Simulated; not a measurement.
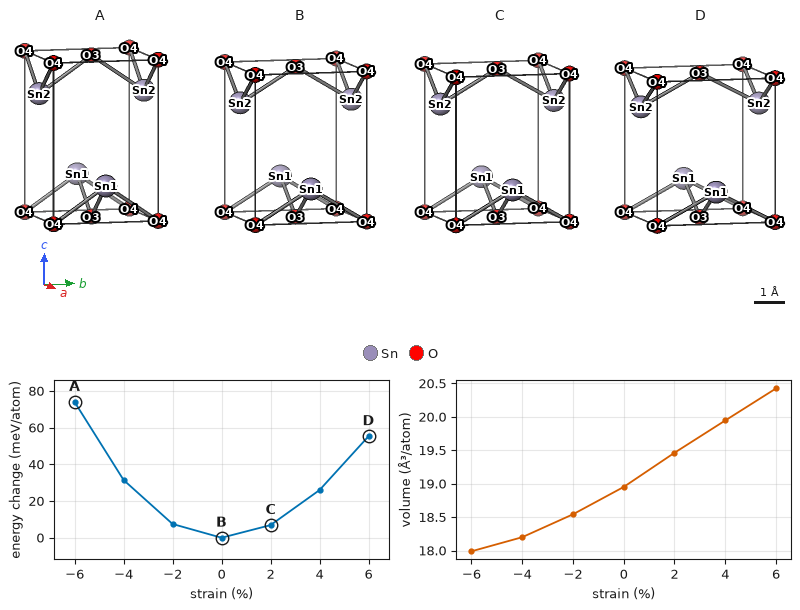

Members of a series of calculations on a crystal of SnO (set up in P4/nmm), marked on the first curve. Style: ball-and-stick. Shown: the cell of the calculation, slightly off an axis.

These are results of DFT PBE, scalar-relativistic, plane waves, PAW, not measurements. (plane-wave cutoff 420 eV; k-point mesh 10 × 10 × 8; occupations gaussian; smearing width 0.01 eV; no spin polarisation)

Which kind of strain is it, and how does the structure respond?

Answer. Biaxial strain in the a–b plane, c and atoms relaxed. A (strain −6.0 %): energy change 74.0 meV/atom, volume 17.99 Å³ per atom. B (strain 0.0 %): energy change 0.0 meV/atom, volume 18.95 Å³ per atom. C (strain 2.0 %): energy change 6.9 meV/atom, volume 19.46 Å³ per atom. D (strain 6.0 %): energy change 55.3 meV/atom, volume 20.43 Å³ per atom. The rest compares A with D. The drawn cell changes as follows: a = b 3.636 → 4.100 Å (+12.8 %), c 5.442 → 4.859 Å (−10.7 %); the volume changes by +13.5 %. Near-neighbour distances before and after: O–Sn 2.199 → 2.315 Å.

Limits of the set-up: without a dispersion correction the spacing of layers or molecules that only dispersion holds together is unreliable.

Wall times with 4 atoms in the input, where recorded: PBE single point, 6.8 s on one thread of Intel Xeon Platinum 8488C (Sapphire Rapids); PBE cell relaxation (6 runs), 33 to 68 s each on one thread of Intel Xeon 6975P-C (Granite Rapids). Each time covers all that its run computed. The hosts were shared, and the program was a development build.
